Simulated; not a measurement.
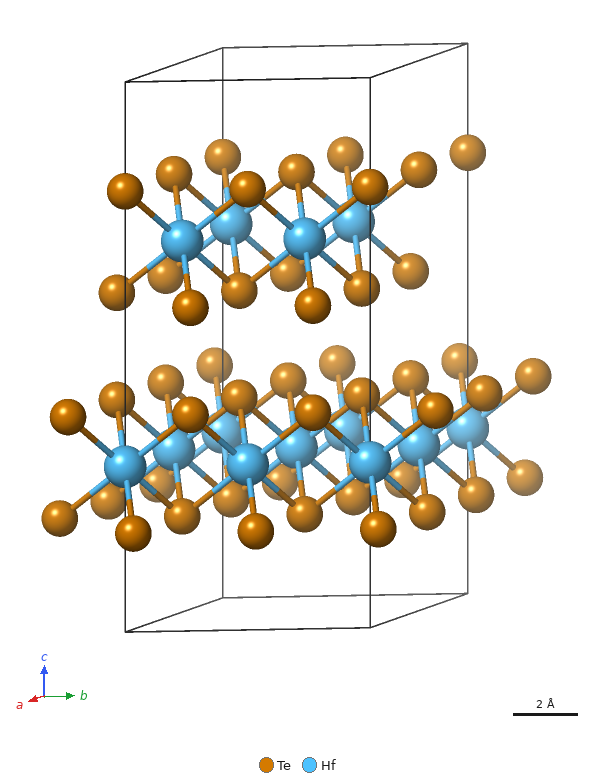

*The structure (ball-and-stick view of the 2 × 2 repeat of the cell, with the vacuum cut short, seen slightly off an axis; bonded neighbours outside the cell are drawn too).*

Near neighbours in the crystal (not all of them lie inside the picture): Te has 3 Hf at 2.88 Å; Hf has 6 Te at 2.88 Å.

Single-point calculation, with input and output: HfTe2

System: HfTe2 (slab, 6 atoms in the cell).
Method: DFT PBE+D3(BJ), scalar-relativistic, plane waves, PAW, PAW set soft_1, no spin polarisation.

The structure derives from a Materials Project entry. Figures and captions count atoms from 1; the log counts them from 0 in places.

## What the program printed
```
Engine: dft, x86_64-unknown-linux-gnu
Pseudopotentials: kind: paw
Pseudopotential: Te, paw, valence charge 16, recommended cutoff 420 eV (normal), [file]
Pseudopotential: Hf, paw, valence charge 26, recommended cutoff 420 eV (normal), [file]
Functional definition: PBE
  parameter kappa = 0.804
  parameter beta = 0.06672455060314922
  exchange = pbe_x(kappa = kappa, mu = beta*pi^2/3)
  correlation = pbe_c(beta = beta)
Crystal: 6 atoms, lattice volume = 325.656 Å³
Basis set: ecut = 420 eV, 6455 PW (Γ), exchange–correlation on 54×54×360 points (8 copies of the dense FFT grid, shifted against one another)
Bands: 70, of which v1, the nominal top of the filled ones, is band 58 counted from 1 (57 counted from 0)
Symmetry: 6 space group operations
k-points: 12 of 81 (time reversal used)
Non-local potential: Te, projectors of the file, l = 0: 2, l = 1: 2, l = 2: 2, l = 3: 1
Non-local potential: Hf, projectors of the file, l = 0: 3, l = 1: 2, l = 2: 2, l = 3: 3
PAW form: soft (Blöchl's): semilocal exchange-correlation on the pseudo side does not see the compensation charge
PAW one-centre angular grid: Te, 590 points (default); XC on 64 Gauss nodes
PAW one-centre angular grid: Hf, 590 points (default); XC on 64 Gauss nodes
Initial density: superposition of atomic densities (neutral atoms: chi_scale 0, normalization atom)
Initial wavefunctions: pseudopotential atomic-orbital guess
Functional: x = pbe(κ = 0.804, μ = 0.2195149727645171), c = pbe(β = 0.06672455060314922)
iter 1 solved again at ethr=1.79e-3 eV; its pass at ethr=3.10e-3 eV (dr2=2.08e0 eV) is discarded
SCF iter   1: F=—  HF=-59372.014676 eV  |F-HF|=—  |Δ(HF+E_count)|=         —  Δρ=2.10e-2  dr2=2.08e0  ethr=1.79e-3  p=0.000 e·Å  D=1.65e-8 V/Å  ΔV_dip=-0.00 eV  dr2_dipole=1.65e-10  V_vac-E_F(+/−)=5.60/5.60 eV  ⟨swp⟩=1.5  Hψ=4248  notcnv=0
efield: sawtooth ramp at fractional position 0.8773 (placed from the atoms, in the widest stretch of the axis that holds none; the zero of the levels goes with the place), width 0.0400; the density the first Hamiltonian is built on has a dipole p = 0.000 e·Å; the dipole correction subtracts the counter field D = 1.65e-8 V/Å, which shifts the + side's vacuum level by -0.00 eV against the − side's; the planar-averaged density in the ramp window peaks in size at 7.5e-7 e/Å³
preconditioner: auto → LDOS  [insulator: Δε(μ)=0.188 eV  Ē_g=11.166 eV  σ=0.100 eV  W_gap=0.66  n_scr=84 (ndim 8)  ℏωp=15.9 eV  f_vac=0.440  D(μ)=0.94/eV (n_scr^D=4)  ε∞_Penn≈3.0  β→1.0]
SCF iter   2: F=—  HF=-59372.064277 eV  |F-HF|=—  |Δ(HF+E_count)|=   4.96e-2  Δρ=1.54e-2  dr2=1.41e0  ethr=1.79e-3  p=0.000 e·Å  D=6.37e-5 V/Å  ΔV_dip=-0.00 eV  dr2_dipole=3.10e-5  V_vac-E_F(+/−)=4.21/4.22 eV  ⟨swp⟩=3.8  Hψ=2311  notcnv=0  defer=33
SCF iter   3: F=—  HF=-59371.573571 eV  |F-HF|=—  |Δ(HF+E_count)|=   4.91e-1  Δρ=4.32e-3  dr2=7.55e-2  ethr=1.21e-3  p=0.000 e·Å  D=2.16e-5 V/Å  ΔV_dip=-0.00 eV  dr2_dipole=4.25e-7  V_vac-E_F(+/−)=4.87/4.87 eV  ⟨swp⟩=3.0  Hψ=1730  notcnv=0  defer=58
SCF iter   4: F=—  HF=-59371.538043 eV  |F-HF|=—  |Δ(HF+E_count)|=   3.55e-2  Δρ=1.54e-3  dr2=1.48e-2  ethr=6.51e-5  p=-0.000 e·Å  D=-2.68e-5 V/Å  ΔV_dip=0.00 eV  dr2_dipole=4.24e-7  V_vac-E_F(+/−)=4.84/4.84 eV  ⟨swp⟩=2.0  Hψ=1578  notcnv=0  defer=58
SCF iter   5: F=—  HF=-59371.534552 eV  |F-HF|=—  |Δ(HF+E_count)|=   3.49e-3  Δρ=4.64e-4  dr2=1.63e-3  ethr=1.28e-5  p=0.000 e·Å  D=5.87e-6 V/Å  ΔV_dip=-0.00 eV  dr2_dipole=5.94e-8  V_vac-E_F(+/−)=4.77/4.77 eV  ⟨swp⟩=2.0  Hψ=1404  notcnv=0  defer=58
SCF iter   6: F=—  HF=-59371.534578 eV  |F-HF|=—  |Δ(HF+E_count)|=   2.67e-5  Δρ=1.40e-4  dr2=3.53e-5  ethr=1.40e-6  p=-0.000 e·Å  D=-2.86e-6 V/Å  ΔV_dip=0.00 eV  dr2_dipole=7.19e-9  V_vac-E_F(+/−)=4.78/4.78 eV  ⟨swp⟩=2.4  Hψ=984  notcnv=0  defer=58
SCF iter   7: F=—  HF=-59371.534613 eV  |F-HF|=—  |Δ(HF+E_count)|=   3.49e-5  Δρ=4.69e-5  dr2=4.29e-6  ethr=3.05e-8  p=0.000 e·Å  D=2.35e-6 V/Å  ΔV_dip=-0.00 eV  dr2_dipole=4.02e-12  V_vac-E_F(+/−)=4.78/4.78 eV  ⟨swp⟩=3.0  Hψ=1658  notcnv=0  defer=58
SCF iter   8: F=—  HF=-59371.534621 eV  |F-HF|=—  |Δ(HF+E_count)|=   7.28e-6  Δρ=1.34e-5  dr2=1.40e-6  ethr=3.70e-9  p=-0.000 e·Å  D=-1.78e-6 V/Å  ΔV_dip=0.00 eV  dr2_dipole=8.39e-11  V_vac-E_F(+/−)=4.78/4.78 eV  ⟨swp⟩=2.0  Hψ=1276  notcnv=0  defer=58
SCF iter   9: F=-59371.534621 eV  HF=-59371.534621 eV  |F-HF|=7.47e-9  |Δ(HF+E_count)|=   5.52e-7  Δρ=2.21e-6  dr2=2.09e-8  ethr=8.62e-11  p=0.000 e·Å  D=3.63e-8 V/Å  ΔV_dip=-0.00 eV  dr2_dipole=8.26e-12  V_vac-E_F(+/−)=4.78/4.78 eV  ⟨swp⟩=18.0  Hψ=7690  notcnv=0
SCF 1 converged in 9 iterations: F = -59371.534621 eV  dr2 = 2.09e-8
  greatest PAW one-centre occupation: 0.998 electrons in one spin orbital (limit 2), on the Hf atom at site 4 (counted from 0), in its partial waves of l = 0
```

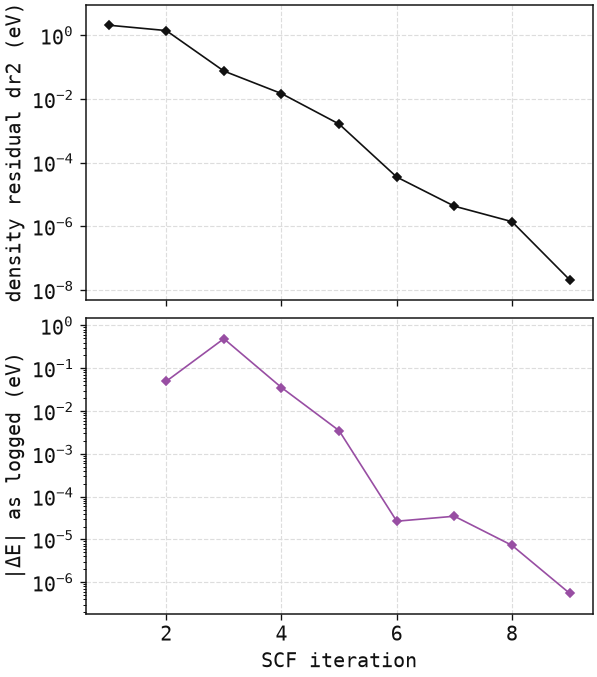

*Convergence of the self-consistent field: density residual dr2 and size of the energy change against the SCF iteration.*

The residual falls at every step.

```
WARN: The output density's exchange-correlation potential varies sharply where the density is thin. Do not read a vacuum level from v_tot or v_xc, or from such a field of the output density. On a cell that repeats whose density bears no net charge and no dipole along the vacuum's axis use v_es (v_loc + v_h of the components); under efield.dipole_correction with no amplitude use v_es + v_field, which holds any external_charges[].barrier, or the levels of the report's work_function block, which leave it out; under a non-zero efield.amplitude the vacuum is tilted and has no level; on a cell that repeats and bears such a dipole with no correction it is tilted too, and efield.dipole_correction with no amplitude gives each side of its ramp a level where efield: is served; in a cell that repeats whose density bears a net charge (total_charge, or a fill off its count) it is curved and has none; of a slab under crystal.periodic whose density bears no net charge use v_es, which has a level on each side, short of where the two are joined; of another it falls or rises all the way out and has none; of a slab beside external_charges read slab_vacuum_level instead, which it has where they leave it neutral. The grid or the basis barely resolves most such structure, and the values can differ between equally converged runs; as a rule a tighter scf.convergence.dr2_threshold does not remove it. Where the density itself ripples (under the LDA too) a higher basis.ecutwfc lessens it. The files hold the spikes' plane waves up to the density's cutoff. Files: v_tot_of_output_density and the like, and their columns of v_z.tsv (output.write_potential); v_xc_of_output_density and the like, and their columns of v_comp_z.tsv (output.write_potential_components). Measured: with its Gaussian average of σ = 0.25 Å subtracted twice, the exchange-correlation potential is over 0.1 eV at 1 of the grid points where the equally averaged density (valence and model cores) is under 1e-3 e/Å³, and 0.166 eV at the most among them, at an averaged density of 1.6e-8 e/Å³. The input density's (outcome.potential() and, of a run that writes arrays, v_tot and v_xc) is over 0.1 eV, so measured, at 6 points of its own thin density, 0.110 eV at the most. See output.write_potential in the manual, Limitations
SCF converged after 9 iterations
Free energy (F): -59371.534621 eV
Harris-Foulkes:  -59371.534621 eV  (|F-HF|=7.47e-9)
Internal energy: -59371.525865 eV  (E = F + TS)
E sigma→0 (E₀):  -59371.530243 eV
Entropy (-TS):   -0.008756 eV (-1.459 meV/atom)
Fermi energy:    3.881210 eV
Dipole field:    D = 0.000003 V/Å  (p = 0.000006 e·Å, saw-weighted, corrected)
Work function:   Φ+ = 4.7833 eV   Φ− = 4.7833 eV
Levels:          The Fermi level and band energies are counted from a zero that moves with the ramp; work functions are not
--- Per-component energies (eV) ---
  E_band       = -2137.575930
  E_kinetic    = 1501.067954
  E_local      = -107674.021840  (includes V_loc(G=0)·N_el)
  E_nonlocal   = 386.168156
  E_hartree    = 53135.792340
  E_xc         = -1020.230297
  E_vxc        = -914.010215  (∫ρ·V_xc dr)
  E_paw        = -34083.678578  (= ΣΔE_a)
  E_vpaw       = -1708.351315  (= ΣTr[D̂ρ^β])
  E_aug_tail   = 0.000526  (compensation charges beyond the density's cutoff)
  E_efield     = 0.000000  (sawtooth field / dipole correction)
  E_vefield    = 0.000000  (∫n·V_field dr)
  E_ewald      = 28385.541862
  E_disp       = -2.165988  (pairwise vdW)
  E_smearing   = -0.008756  (= −TS)
  E_closure    = 0.000000  (closes the sum)
  Σ components = -59371.534621   (vs F -59371.534621, Δ=0.00e0)
--- Forces (eV/Å), atoms counted from 1 ---
  atom   1  Te    -0.00000000     0.00000000     0.00370851
  atom   2  Hf     0.00000000    -0.00000000     0.09769833
  atom   3  Te    -0.00000000     0.00000000    -0.40275929
  atom   4  Te     0.00000000    -0.00000000     0.40275707
  atom   5  Hf    -0.00000000     0.00000000    -0.09769763
  atom   6  Te     0.00000000    -0.00000000    -0.00370597
  max |Σ_I F_I| component: 1.03e-6 eV/Å
--- Band table (eV; the first three rows and the last of 12) ---
  k-point 0: bands = ["-58.9235", "-58.9235", "-32.5437", "-32.5437", "-32.5414", "-32.5414", "-32.5352", "-32.5244", "-32.5244", "-32.5237", "-32.5237", "-32.5219", "-32.4189", "-32.4189", "-32.4189", "-32.4189", "-32.3968", "-32.3968", "-32.3968", "-32.3968", "-32.3852", "-32.3852", "-27.5148", "-27.5148", "-27.5019", "-27.5019", "-27.5019", "-27.5019", "-8.8917", "-8.8908", "-8.8676", "-8.8666", "-8.8657", "-8.8657", "-8.8530", "-8.8530", "-8.8530", "-8.8530", "-8.8479", "-8.8479", "-8.8479", "-8.8479", "-8.2806", "-8.0782", "-7.2845", "-7.0455", "-1.1931", "-0.3877", "1.7763", "1.9554", "1.9554", "2.0106", "2.0106", "3.0714", "4.2803", "4.2803", "4.4673", "4.4673", "4.6946", "4.9224", "4.9224", "4.9227", "4.9227", "5.2552", "7.8372", "7.9407", "7.9407", "8.1167", "8.2283", "8.2283"]
  k-point 1: bands = ["-58.9233", "-58.9233", "-32.5439", "-32.5436", "-32.5416", "-32.5413", "-32.5348", "-32.5245", "-32.5239", "-32.5238", "-32.5232", "-32.5215", "-32.4190", "-32.4190", "-32.4183", "-32.4183", "-32.3970", "-32.3970", "-32.3968", "-32.3968", "-32.3848", "-32.3848", "-27.5125", "-27.5125", "-27.5113", "-27.5113", "-27.5040", "-27.5040", "-8.8898", "-8.8891", "-8.8670", "-8.8670", "-8.8658", "-8.8649", "-8.8549", "-8.8545", "-8.8526", "-8.8526", "-8.8504", "-8.8501", "-8.8478", "-8.8478", "-8.1502", "-7.9421", "-7.2281", "-6.9977", "-1.0473", "-0.2345", "1.2223", "1.5718", "1.9843", "2.0468", "2.2930", "3.0777", "3.2232", "3.3203", "3.7420", "3.8665", "4.6893", "4.8987", "5.3461", "5.4443", "5.5204", "5.7850", "7.2612", "7.5969", "7.8288", "8.1043", "8.2180", "8.4422"]
  k-point 2: bands = ["-58.9227", "-58.9227", "-32.5445", "-32.5434", "-32.5421", "-32.5410", "-32.5339", "-32.5248", "-32.5239", "-32.5225", "-32.5220", "-32.5205", "-32.4191", "-32.4191", "-32.4168", "-32.4168", "-32.3976", "-32.3976", "-32.3968", "-32.3968", "-32.3839", "-32.3839", "-27.5370", "-27.5370", "-27.5094", "-27.5094", "-27.5044", "-27.5044", "-8.8855", "-8.8852", "-8.8702", "-8.8702", "-8.8635", "-8.8625", "-8.8570", "-8.8565", "-8.8530", "-8.8529", "-8.8519", "-8.8519", "-8.8473", "-8.8473", "-7.7982", "-7.5698", "-7.0713", "-6.8682", "-0.6728", "0.1290", "0.6017", "0.9175", "1.4989", "1.6245", "1.9948", "2.0767", "2.3500", "3.1792", "3.2962", "3.3042", "4.3581", "4.4821", "5.7424", "5.9570", "6.0477", "6.1702", "7.0310", "7.5479", "7.7919", "8.0661", "8.7943", "9.0086"]
  k-point 11: bands = ["-58.9214", "-58.9214", "-32.5445", "-32.5445", "-32.5419", "-32.5419", "-32.5319", "-32.5219", "-32.5219", "-32.5215", "-32.5215", "-32.5186", "-32.4169", "-32.4169", "-32.4155", "-32.4155", "-32.3984", "-32.3984", "-32.3971", "-32.3971", "-32.3819", "-32.3819", "-27.5594", "-27.5594", "-27.5594", "-27.5594", "-27.4869", "-27.4869", "-8.8778", "-8.8778", "-8.8777", "-8.8777", "-8.8578", "-8.8565", "-8.8563", "-8.8563", "-8.8543", "-8.8543", "-8.8543", "-8.8543", "-8.8467", "-8.8467", "-6.8446", "-6.4710", "-6.4710", "-6.4229", "-0.3763", "-0.3763", "0.1517", "0.1517", "0.1988", "0.2765", "0.7353", "1.2967", "1.2967", "1.7116", "1.7116", "2.4385", "5.6042", "5.6042", "5.8577", "5.9608", "5.9608", "6.2149", "7.6191", "7.6191", "7.7428", "8.0266", "8.7994", "8.7994"]
```

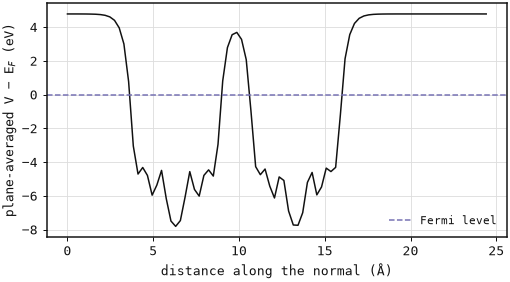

*Plane average of the electrostatic potential energy of an electron across the cell, from the Fermi level.*

The vacuum level lies 4.78 eV above the Fermi level.

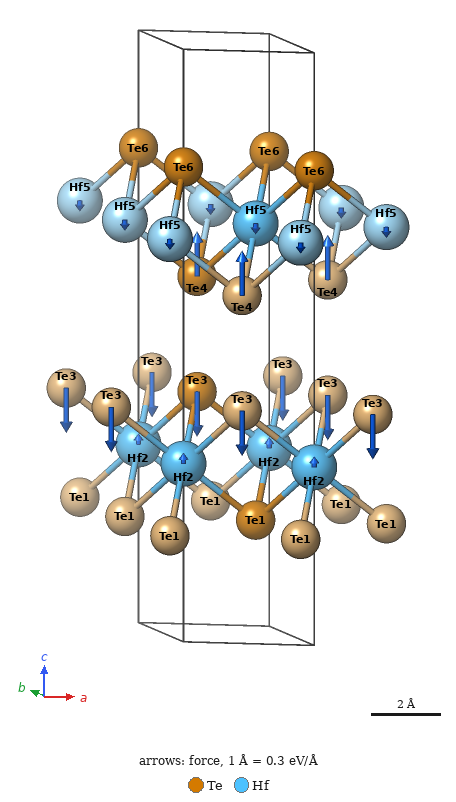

*Forces on the atoms as blue arrows (ball-and-stick view of the cell of the calculation, with the vacuum cut short, seen slightly off an axis; neighbours outside the cell are drawn fainter; atoms are numbered from 1 in the order of the input); the smallest are left out.*

The largest act on Te3, Te4 (0.40 eV/Å). The geometry is not a stationary point of this energy.

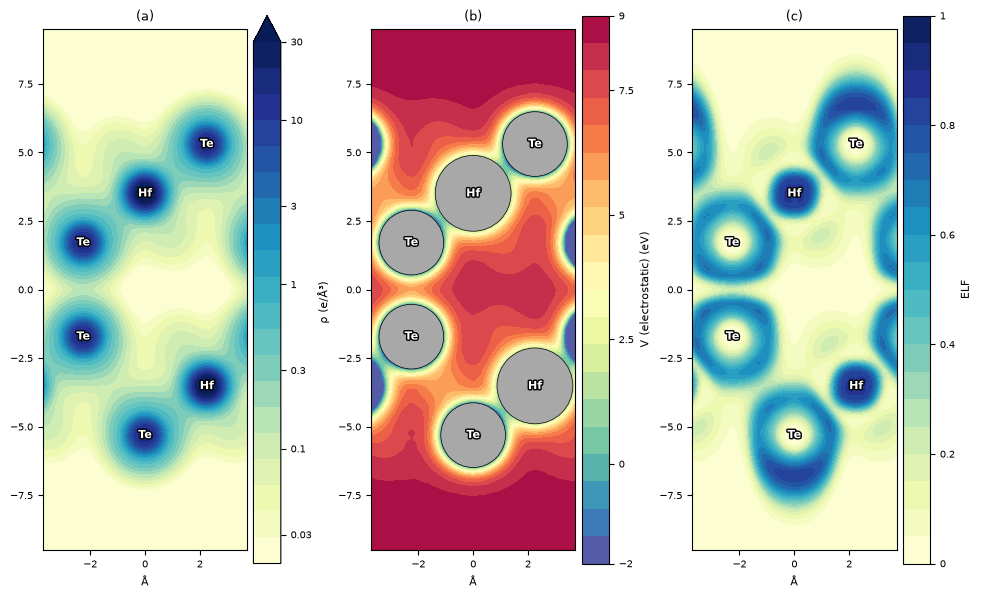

*(a) valence pseudo-density; (b) electrostatic potential (local pseudopotential plus Hartree) felt by an electron; (c) electron localisation function on the (110) plane of the calculation cell, a cut from vacuum to vacuum. Grey discs, where drawn, cover atomic cores.*

The plane passes through Te and Hf nuclei. Hf–Te (2.88 Å): the density is about 0.36 e/Å³ at the midpoint; the ELF is about 0.55 at the midpoint (no shared pair; the contact is polar). The density dies away to nearly zero in the vacuum. The strong features right at Hf lie inside the PAW spheres (semicore, d or f shells) and say nothing about bonding. The fields are those of the smooth PAW valence density.

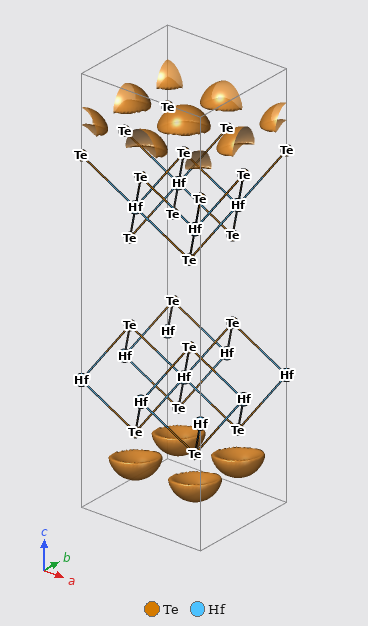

*Isosurface of the ELF at 0.75 (orange), seen slightly off an axis. Core shells and regions of very low density are left out. Sticks mark near contacts.*

Counts are for one cell; the picture repeats the cell along the surface.  Values along the shortest contacts: Hf–Te (2.88 Å): the ELF is about 0.55 at the midpoint (no shared pair; the contact is polar).

This output came from the following input.

## Input
```yaml
crystal:
  lattice:
    - [3.9029809559, 0.0, 0.0]
    - [-1.9514904779, 3.3800806583, 0.0]
    - [0.0, 0.0, 24.6851090997]
  atoms:
    - { symbol: Te, position: [0.6666666667, 0.3333333333, 0.1822961358] }
    - { symbol: Hf, position: [0.0, 0.0, 0.2550637815] }
    - { symbol: Te, position: [0.3333333333, 0.6666666667, 0.3278314273] }
    - { symbol: Te, position: [0.3333333333, 0.6666666667, 0.466781593] }
    - { symbol: Hf, position: [-0.3333333333, 0.3333333333, 0.5395492388] }
    - { symbol: Te, position: [0.0, 1.0, 0.6123168846] }
basis:
  ecutwfc: 420
kpoints:
  mp_grid: { grid: [9, 9, 1] }
hamiltonian:
  xc: pbe
  pseudopotentials: { kind: paw, paw: { folder: soft_1 } }
  dispersion: d3bj
scf:
  occupations: { method: gaussian, width: 0.1 }
output:
  forces: true
  eigenvalues: true
  write_density: true
  write_potential: true
  elf: true
  volumetric_format: npy
efield:
  axis: 3
  dipole_correction: true
  ramp_width: 0.04
```

Command:
```bash
dft run input.yaml --threads 2 --pin off --max-ram 6144MiB --backend cpu --events-out ev --progress --plain --runs-dir out
```

## Summary

```tsv
quantity	value
outcome	converged
electrons treated	116
free energy	−59371.5346 eV
work function, top face	4.78 eV
work function, bottom face	4.78 eV
Fermi energy	3.881 eV
gap on the k-point mesh	none (metallic)
work function (upper face)	4.78 eV
largest force (length of the vector)	0.403 eV/Å
hardware	2 threads of Intel Xeon @ 2.50GHz (Skylake/Cascade Lake), 32 GiB of memory available, shared host
wall time	16 s (CPU time 31 s)
peak memory	0.76 GiB
```

## Notes

The program warns: the exchange-correlation potential is rough where the density is thin. Spin–orbit coupling is left out, which matters for Hf.
